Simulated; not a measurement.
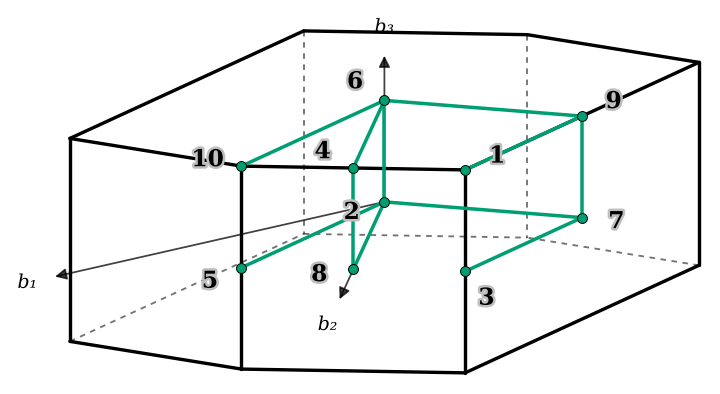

Crystal: CaTi2O4, the end point of a relaxation with DFT, PAW plane waves, r2scan. The first Brillouin zone of a base-centred orthorhombic lattice (oC; extended symbol oC1) is drawn with its special points numbered. Geometry calculated from the standardised cell; symmetry tolerance 0.002 Å.

a = 3.070 Å, b = 9.703 Å, c = 10.042 Å, α = 90.00°, β = 90.00°, γ = 90.00°.

Labels and path follow the convention of Hinuma et al. (2017), as computed by seekpath; the arrows show the directions of the reciprocal primitive vectors b₁, b₂, b₃, in which coordinates are given.

Q: Give the label and coordinates of each numbered point.

A:
```
no.  label           coordinates
  1     E₀  (−0.275, 0.725, 1/2)
  2      Γ             (0, 0, 0)
  3     C₀    (−0.275, 0.725, 0)
  4      R         (0, 1/2, 1/2)
  5     Σ₀     (0.275, 0.275, 0)
  6      Z           (0, 0, 1/2)
  7      Y        (−1/2, 1/2, 0)
  8      S           (0, 1/2, 0)
  9      T      (−1/2, 1/2, 1/2)
 10     A₀   (0.275, 0.275, 1/2)
```

The run behind this (14 atoms in its input) needed 4.7 min of wall time on 2 threads of Arm Neoverse V1. Launch command: `dft run input.yaml --threads 2 --pin off --max-ram 3584MiB --backend cpu --events-out ev --progress --plain --runs-dir out`. The host was shared, and the program was a development build.
